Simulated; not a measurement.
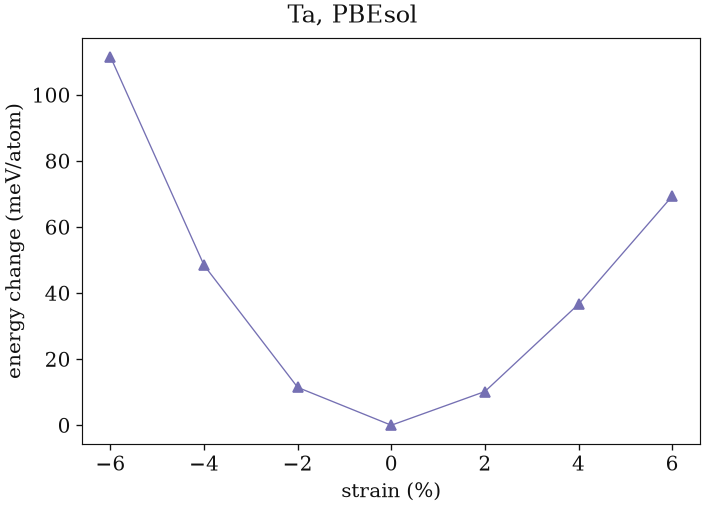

Plotted: energy change against strain for Ta, space group Im-3m (No. 229).

Starting cell:
```yaml
crystal:
  lattice:
    - [3.28048, 0.00000, 0.00000]
    - [0.00000, 3.28048, 0.00000]
    - [0.00000, 0.00000, 3.28048]
  atoms:
    - { symbol: Ta, position: [0.00000, 0.00000, 0.00000] }
    - { symbol: Ta, position: [0.50000, 0.50000, 0.50000] }
```

Calculation: energy, stress and cell of a relaxed crystal along a series of strains, atoms and what the cell freedom names relaxed within the symmetry; plane waves with PAW datasets, Γ-centred k mesh; energies extrapolated to zero smearing. Level: PBEsol, no spin polarisation.

wave cutoff 420 eV; k mesh 16×16×16; occupations Gaussian; smearing width 0.1 eV; strain kind biaxial in the ab plane; cell freedom length and tilt of c free.

Give the values behind the plot as a table.

```tsv
strain (%)	energy change (meV/atom)
-6	112
-4	48
-2	11
0	0
2	10
4	37
6	69
```

Limits of the calculation: given cell holds a small stress on this mesh.

Wall-clock times with 2 atoms in the input: PBEsol single point, 3 s; PBEsol cell relaxation (6 runs), 44 to 81 s each. They ran on one thread of Intel Xeon Platinum 8488C (Sapphire Rapids). Each time covers all that its run computed. The hosts were shared with other jobs. The program was a development build.
